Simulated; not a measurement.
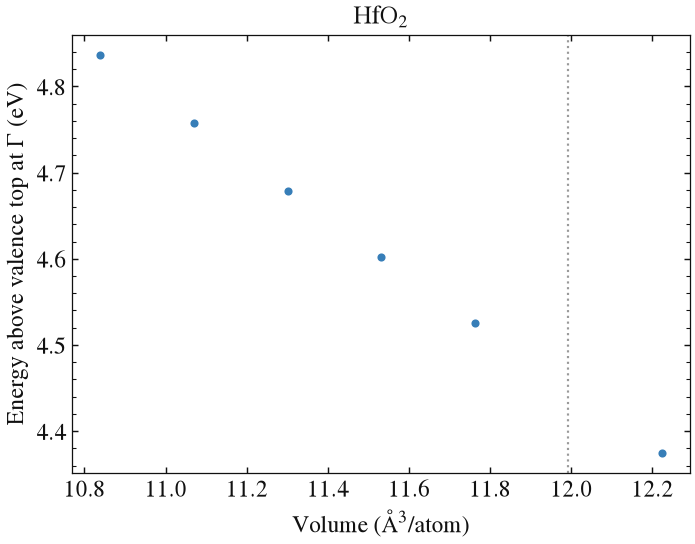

Lowest conduction level at Γ, counted from the valence-band top at Γ. One run is left out (dotted line).

System: monoclinic HfO2, space group P2_1/c (No. 14), 12 atoms in the cell. The cell is scaled at fixed shape and fractional positions. At 11.53 Å³/atom, a = 5.12 Å, b = 5.19 Å, c = 5.28 Å, α = 90.00°, β = 99.35°, γ = 90.00°. PBE, SPMS NC, no spin polarisation, no spin-orbit coupling, 5×5×5 k mesh, 1034 eV cutoff.

```
       volume  Γ (eV)
10.84 Å³/atom    4.84
11.07 Å³/atom    4.76
11.30 Å³/atom    4.68
11.53 Å³/atom    4.60
11.76 Å³/atom    4.52
12.22 Å³/atom    4.37
```

Fill in the row for 11.99 Å³/atom.

Answer. A fit through the other points against the logarithm of the volume gives 4.45 eV at Γ (a straight line). The run itself gives 4.45 eV, within 0.01 eV of the estimate.

The smallest gap over all k points computed is 4.44, 4.36, 4.29, 4.22, 4.15, 4.08 and 4.01 eV in turn; it lies up to 0.40 eV under the lowest value plotted. Spin-orbit coupling is left out, which matters for Hf. LDA, GGA and most meta-GGA functionals understate gaps. A mesh with an odd division misses points of the zone boundary, where a smaller gap can lie.

Time and hardware: 7 timed runs behind this (PBE single point; inputs of 12 atoms) needed 36 to 55 s of wall time each (median 41 s), on 2 threads of Arm Neoverse V1. Launch command: `dft run input.yaml --threads 2 --pin off --max-ram 5120MiB --backend cpu --events-out ev --progress --plain --runs-dir out`. The hosts were shared, so the times are rough. The program was a development build.
